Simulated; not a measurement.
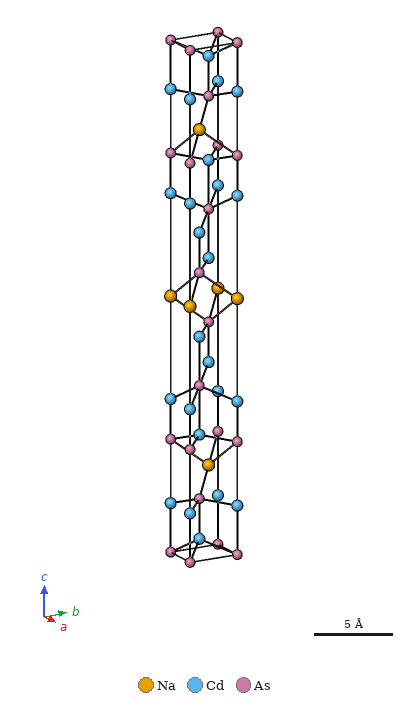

**Figure 1.** The input geometry of run 1 (ball-and-stick view of the cell 3 times as large as that of the calculation, set on its symmetry axes, seen slightly off an axis).

## NaCd4As3: a failed or faulty run and its cure

System: NaCd4As3 (8 atoms in the cell).
Method of run 1: DFT, r2SCAN, plane waves, PAW, no spin polarisation.

The structure derives from an entry of the Crystallography Open Database. Some settings of this run were made unusual or wrong on purpose. Text and figures count atoms from 1; the logs count them from 0 in places.

### The input, run 1
```yaml
crystal:
  lattice:
    - [2.225406, 3.854509, 0.0]
    - [-2.225406, 3.854509, 0.0]
    - [0.0, -2.569673, 11.217452]
  atoms:
    - { symbol: Na, position: [0.5, 0.5, 0.5] }
    - { symbol: Cd, position: [0.09568, 0.09568, 0.28704] }
    - { symbol: Cd, position: [0.90432, 0.90432, 0.71296] }
    - { symbol: Cd, position: [0.29908, 0.29908, 0.89724] }
    - { symbol: Cd, position: [0.70092, 0.70092, 0.10276] }
    - { symbol: As, position: [0.22053, 0.22053, 0.66159] }
    - { symbol: As, position: [0.77947, 0.77947, 0.33841] }
    - { symbol: As, position: [0.0, 0.0, 0.0] }
  symmetry: { tolerance: 0.0003 }
kpoints:
  mp_grid: { grid: [1, 1, 1], shift: [0, 0, 0] }
magnetization:
  spin_polarized: false
scf:
  occupations: { method: fermi_dirac }
  max_iter: 75
hamiltonian:
  pseudopotentials: { kind: paw }
  xc: r2scan
basis:
  ecutwfc: 500
output:
  forces: true
  stress: true
  eigenvalues: true
```

Launched with:
```bash
dft run input.yaml --threads 1 --pin off --max-ram 2560MiB --backend cpu --events-out ev --progress --plain --runs-dir out
```

Hardware: 1 thread of an x86-64 CPU, shared host.

### Output, shortened to warnings, some set-up lines, iterations and results (run 1)
```
Warning: crystal.lattice misses the space group found at crystal.symmetry.tolerance 3.0e-4 in a digit that the deck types, which is why this is a warning: making the lattice exact moves one of its numbers by a whole unit of that number's last typed decimal, or more. The operation that it misses by the most changes a squared length by the fraction 3.26e-6. The run uses the lattice that is a …
Basis set: ecut = 500 eV, 4865 PW (Γ), exchange–correlation on 144×144×360 points (64 copies of the dense FFT grid, shifted against one another)
Symmetry: 12 space group operations
k-points: 1
Initial density: superposition of atomic densities (neutral atoms: chi_scale 0, normalization atom), corrected by the library's trained network
[...]
SCF iter   1: F=—  HF=-49136.785718 eV  |F-HF|=—  |Δ(HF+E_count)|=         —  Δρ=3.07e-2  dr2=4.05e0  dr2_τ=1.45e-1  ethr=1.77e-3  ⟨swp⟩=5.0  Hψ=271  notcnv=0  defer=3
SCF iter   2: F=—  HF=-49136.613912 eV  |F-HF|=—  |Δ(HF+E_count)|=   1.72e-1  Δρ=2.25e-2  dr2=1.32e0  dr2_τ=1.56e-2  ethr=1.77e-3  ⟨swp⟩=3.0  Hψ=138  notcnv=0  defer=3
SCF iter   3: F=—  HF=-49136.524750 eV  |F-HF|=—  |Δ(HF+E_count)|=   8.92e-2  Δρ=1.44e-2  dr2=7.48e-1  dr2_τ=7.89e-3  ethr=9.88e-4  ⟨swp⟩=2.0  Hψ=152  notcnv=0  defer=3
SCF iter   4: F=—  HF=-49136.357015 eV  |F-HF|=—  |Δ(HF+E_count)|=   1.68e-1  Δρ=6.78e-3  dr2=1.84e-1  dr2_τ=1.72e-3  ethr=5.58e-4  ⟨swp⟩=3.0  Hψ=140  notcnv=0  defer=3
SCF iter   5: F=—  HF=-49136.346453 eV  |F-HF|=—  |Δ(HF+E_count)|=   1.06e-2  Δρ=4.68e-3  dr2=6.80e-2  dr2_τ=1.36e-3  ethr=1.37e-4  ⟨swp⟩=2.0  Hψ=123  notcnv=0  defer=2
[... 5 lines ...]
SCF iter  11: F=—  HF=-49136.333684 eV  |F-HF|=—  |Δ(HF+E_count)|=   1.43e-4  Δρ=2.93e-5  dr2=2.56e-6  dr2_τ=4.15e-8  ethr=9.59e-9  ⟨swp⟩=2.0  Hψ=133  notcnv=0  defer=2
SCF iter  12: F=—  HF=-49136.333685 eV  |F-HF|=—  |Δ(HF+E_count)|=   8.21e-7  Δρ=1.50e-5  dr2=2.48e-6  dr2_τ=9.99e-9  ethr=1.91e-9  ⟨swp⟩=2.0  Hψ=121  notcnv=0  defer=2
SCF iter  13: F=—  HF=-49136.333685 eV  |F-HF|=—  |Δ(HF+E_count)|=   7.87e-8  Δρ=6.17e-6  dr2=3.01e-7  dr2_τ=8.91e-10  ethr=1.85e-9  ⟨swp⟩=1.0  Hψ=79  notcnv=0  defer=2
SCF iter  14: F=-49136.333685 eV  HF=-49136.333685 eV  |F-HF|=6.56e-9  |Δ(HF+E_count)|=   1.75e-9  Δρ=1.50e-6  dr2=9.40e-9  dr2_τ=1.77e-10  ethr=7.46e-11  ⟨swp⟩=9.0  Hψ=292  …
SCF 1 converged in 14 iterations: F = -49136.333685 eV  dr2 = 9.40e-9
SCF converged after 14 iterations
Free energy (F): -49136.333685 eV
Harris-Foulkes:  -49136.333685 eV  (|F-HF|=6.56e-9)
Internal energy: -49135.850672 eV  (E = F + TS)
E sigma→0 (E₀):  -49136.092178 eV
Entropy (-TS):   -0.483013 eV (-60.377 meV/atom)
Fermi energy:    10.243933 eV
--- Per-component energies (eV) ---
  E_band       = -2872.714225
  E_kinetic    = 2480.631376
  E_local      = -21518.969918  (includes V_loc(G=0)·N_el)
  E_nonlocal   = -1753.626435
  E_hartree    = 10382.933906
  E_xc         = -936.802000
  E_vxc        = -1296.420710  (∫ρ·V_xc dr)
  E_paw        = -22235.502897  (= ΣΔE_a)
  E_vpaw       = -1637.159943  (= ΣTr[D̂ρ^β])
  E_aug_tail   = 0.000008  (compensation charges beyond the density's cutoff)
  E_vtau       = 86.960974  (kinetic-family band-sum trace: ∫τ·v_τ [+ j·A + Jᵃ·Aᵃ] dr)
  E_ewald      = -15547.857138
  E_core_change = -6.657573  (= ΣΔE_core)
  E_smearing   = -0.483013  (= −TS)
  E_closure    = 0.000000  (closes the sum)
  Σ components = -49136.333685   (vs F -49136.333685, Δ=0.00e0)
--- Forces (eV/Å), atoms counted from 1 ---
  atom   1  Na     0.00000000    -0.00000000     0.00000000
  atom   2  Cd    -0.00000000     0.00000001    -0.83952145
  atom   3  Cd     0.00000000    -0.00000001     0.83952145
  atom   4  Cd     0.00000000     0.00000001    -0.99775930
  atom   5  Cd    -0.00000000    -0.00000001     0.99775930
  atom   6  As    -0.00000000     0.00000003    -1.71942147
  atom   7  As     0.00000000    -0.00000003     1.71942147
  atom   8  As    -0.00000000     0.00000000     0.00000000
  max |Σ_I F_I| component: 2.22e-16 eV/Å
--- Stress (GPa, compression-positive) ---
       23.139988       0.000000       0.000000
        0.000000      23.139988       0.000000
       -0.000000       0.000000      13.004634
  P = ⅓ Tr σ = 19.7615 GPa (197.615 kbar)
```

### What went wrong, and how is the input to be mended?

This input holds a deliberate fault: one k-point for a small cell (`kpoints.mp_grid.grid`). One point cannot sample the zone of a small cell. The program still converged; that alone doesn't make its numbers results for the intended system. The program warns: the structure was made exactly symmetric.

A run of the same system that converges differs from this input as follows (lines with − go, lines with + come):
```diff
-  mp_grid: { grid: [1, 1, 1], shift: [0, 0, 0] }
+  mp_grid: { grid: [5, 5, 5], shift: [0, 0, 0] }
-  max_iter: 75
```

### Output, shortened to warnings, some set-up lines, iterations and results (run 2)
```
Warning: crystal.lattice misses the space group found at crystal.symmetry.tolerance 3.0e-4 in a digit that the deck types, which is why this is a warning: making the lattice exact moves one of its numbers by a whole unit of that number's last typed decimal, or more. The operation that it misses by the most changes a squared length by the fraction 3.26e-6. The run uses the lattice that is a …
Basis set: ecut = 500 eV, 4865 PW (Γ), exchange–correlation on 144×144×360 points (64 copies of the dense FFT grid, shifted against one another)
Symmetry: 12 space group operations
k-points: 19 of 125
Initial density: superposition of atomic densities (neutral atoms: chi_scale 0, normalization atom), corrected by the library's trained network
[...]
SCF iter   1: F=—  HF=-49157.475748 eV  |F-HF|=—  |Δ(HF+E_count)|=         —  Δρ=6.42e-3  dr2=1.02e-1  dr2_τ=4.57e-2  ethr=1.77e-3  ⟨swp⟩=5.5  Hψ=5239  notcnv=0  defer=21
SCF iter   2: F=—  HF=-49157.534928 eV  |F-HF|=—  |Δ(HF+E_count)|=   5.92e-2  Δρ=4.86e-3  dr2=2.00e-1  dr2_τ=1.33e-3  ethr=7.63e-5  ⟨swp⟩=2.6  Hψ=2969  notcnv=0  defer=79
SCF iter   3: F=—  HF=-49157.499798 eV  |F-HF|=—  |Δ(HF+E_count)|=   3.51e-2  Δρ=1.66e-3  dr2=5.24e-2  dr2_τ=2.60e-4  ethr=7.63e-5  ⟨swp⟩=2.3  Hψ=2610  notcnv=0  defer=79
SCF iter   4: F=—  HF=-49157.491563 eV  |F-HF|=—  |Δ(HF+E_count)|=   8.23e-3  Δρ=5.53e-4  dr2=9.06e-4  dr2_τ=2.37e-5  ethr=3.91e-5  ⟨swp⟩=1.6  Hψ=1806  notcnv=0  defer=78
SCF iter   5: F=—  HF=-49157.491327 eV  |F-HF|=—  |Δ(HF+E_count)|=   2.36e-4  Δρ=1.07e-4  dr2=3.71e-5  dr2_τ=1.55e-6  ethr=6.76e-7  ⟨swp⟩=2.0  Hψ=2318  notcnv=0  defer=78
SCF iter   6: F=—  HF=-49157.491223 eV  |F-HF|=—  |Δ(HF+E_count)|=   1.04e-4  Δρ=2.93e-5  dr2=1.04e-6  dr2_τ=8.32e-8  ethr=2.77e-8  ⟨swp⟩=2.0  Hψ=2436  notcnv=0  defer=78
SCF iter   7: F=-49157.491224 eV  HF=-49157.491224 eV  |F-HF|=6.61e-8  |Δ(HF+E_count)|=   3.74e-7  Δρ=7.55e-6  dr2=9.94e-8  dr2_τ=6.62e-9  ethr=7.46e-11  ⟨swp⟩=8.5  Hψ=7545  …
SCF 1 converged in 7 iterations: F = -49157.491224 eV  dr2 = 9.94e-8
SCF converged after 7 iterations
Free energy (F): -49157.491224 eV
Harris-Foulkes:  -49157.491224 eV  (|F-HF|=6.61e-8)
Internal energy: -49157.476125 eV  (E = F + TS)
E sigma→0 (E₀):  -49157.483674 eV
Entropy (-TS):   -0.015099 eV (-1.887 meV/atom)
Fermi energy:    9.828301 eV
--- Per-component energies (eV) ---
  E_band       = -2928.198077
  E_kinetic    = 2453.993013
  E_local      = -21479.064783  (includes V_loc(G=0)·N_el)
  E_nonlocal   = -1758.427808
  E_hartree    = 10348.517460
  E_xc         = -934.694986
  E_vxc        = -1295.029852  (∫ρ·V_xc dr)
  E_paw        = -22233.284318  (= ΣΔE_a)
  E_vpaw       = -1634.570585  (= ΣTr[D̂ρ^β])
  E_aug_tail   = 0.000008  (compensation charges beyond the density's cutoff)
  E_vtau       = 87.839401  (kinetic-family band-sum trace: ∫τ·v_τ [+ j·A + Jᵃ·Aᵃ] dr)
  E_ewald      = -15547.857138
  E_core_change = -6.657573  (= ΣΔE_core)
  E_smearing   = -0.015099  (= −TS)
  E_closure    = 0.000000  (closes the sum)
  Σ components = -49157.491224   (vs F -49157.491224, Δ=0.00e0)
--- Forces (eV/Å), atoms counted from 1 ---
  atom   1  Na    -0.00000000    -0.00000000     0.00000000
  atom   2  Cd    -0.00000000     0.00000000    -0.04037008
  atom   3  Cd     0.00000000    -0.00000000     0.04037008
  atom   4  Cd    -0.00000000    -0.00000000     0.09838409
  atom   5  Cd    -0.00000000     0.00000000    -0.09838409
  atom   6  As    -0.00000000     0.00000000    -0.18477146
  atom   7  As     0.00000000    -0.00000000     0.18477146
  atom   8  As     0.00000000     0.00000000     0.00000000
  max |Σ_I F_I| component: 2.78e-17 eV/Å
--- Stress (GPa, compression-positive) ---
        1.225022      -0.000000      -0.000000
       -0.000000       1.225022       0.000000
       -0.000000       0.000000       1.149699
  P = ⅓ Tr σ = 1.1999 GPa (11.999 kbar)
```

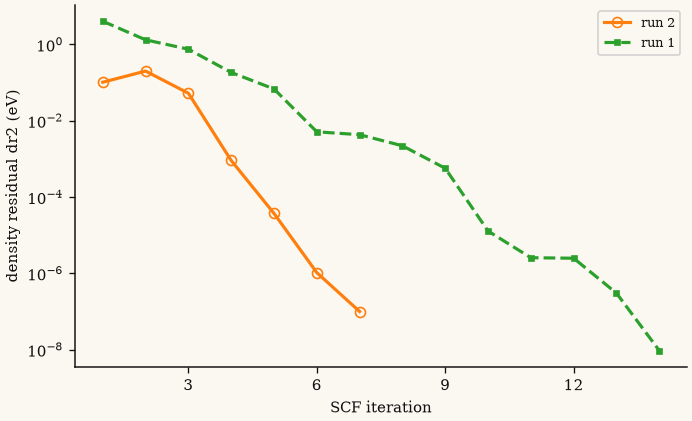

**Figure 2.** Convergence of the two runs: density residual dr2 against the SCF iteration. Run 2 takes 7 iterations in all, and run 1 takes 14.

### The two runs side by side

| quantity | run 1 | run 2 |
| --- | --- | --- |
| outcome | converged | converged |
| free energy per atom (eV) | −6142.0417 | −6144.6864 |
| energy per atom, smearing taken to zero (eV) | −6142.0115 | −6144.6855 |
| pressure (GPa) | 19.76 | 1.20 |
| largest force (eV/Å) | 1.719 | 0.185 |
| SCF iterations | 14 | 7 |
| irreducible k-points | 1 | 19 |
| plane waves at Γ | 4865 | 4865 |
| wall time (shared host) | 9.1 s | 18 s |

The free energy of run 2 is 2644.7 meV per atom lower, which comes mainly from the change of mesh; a solver setting shouldn't move a converged energy. The pressure goes from 19.76 to 1.20 GPa. The largest force goes from 1.719 to 0.185 eV/Å. The SCF takes 7 iterations against 14. The irreducible k-points go from 1 to 19.

Notes on run 2: Warnings of the run: the structure was made exactly symmetric.
